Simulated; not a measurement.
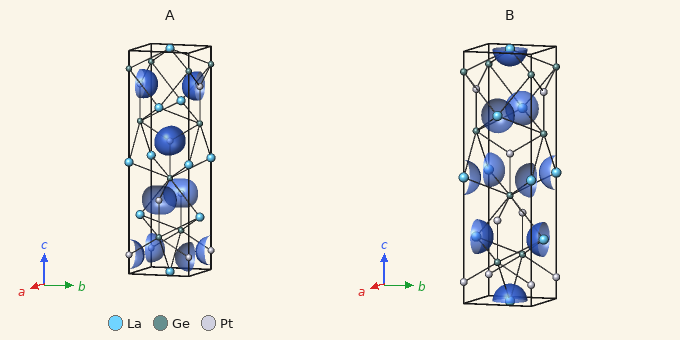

LaGePt: densities of the states in two energy windows, as isosurfaces (each at a level of its own) in the conventional cell.

Space group I4_1md. Spin-orbit coupling, left out here, splits and shifts the levels of such heavy elements, by tenths of an eV up to several eV. The cell comes from a database of computed structures, not from a measurement.

Level of theory: DFT PBE, scalar-relativistic, plane waves, PAW.

The plotted fields are those of the smooth pseudo-waves, so they aren't physical inside the PAW spheres.

```
La Ge Pt
1.0
     4.27944    0.00000    0.00000
     0.00000    4.27944    0.00000
     0.00000    0.00000   15.08266
La Ge Pt
4 4 4
Direct
  0.50000 0.00000 0.24988
  0.00000 0.50000 0.74988
  0.00000 0.00000 0.49988
  0.50000 0.50000 0.99988
  0.00000 0.50000 0.16914
  0.50000 0.00000 0.66914
  0.50000 0.50000 0.41914
  0.00000 0.00000 0.91914
  0.00000 0.50000 0.33497
  0.50000 0.00000 0.83497
  0.00000 0.00000 0.08497
  0.50000 0.50000 0.58497
```

> Match the panels to the energy ranges (zero at the Fermi level): −16.6 to −16.1 eV and −3.5 to −1.7 eV.

Panel A: −3.5 to −1.7 eV, the middle third of the occupied valence band, mainly Pt 5d (80 %).
Panel B: −16.6 to −16.1 eV, a separate group of bands (semicore or deep states), mainly La 5p (95 %).
The characters are Löwdin shares on a minimal set of atomic orbitals.

Run time: 49 s on 2 threads of Arm Neoverse V2, on a shared host, peak memory 0.78 GiB.
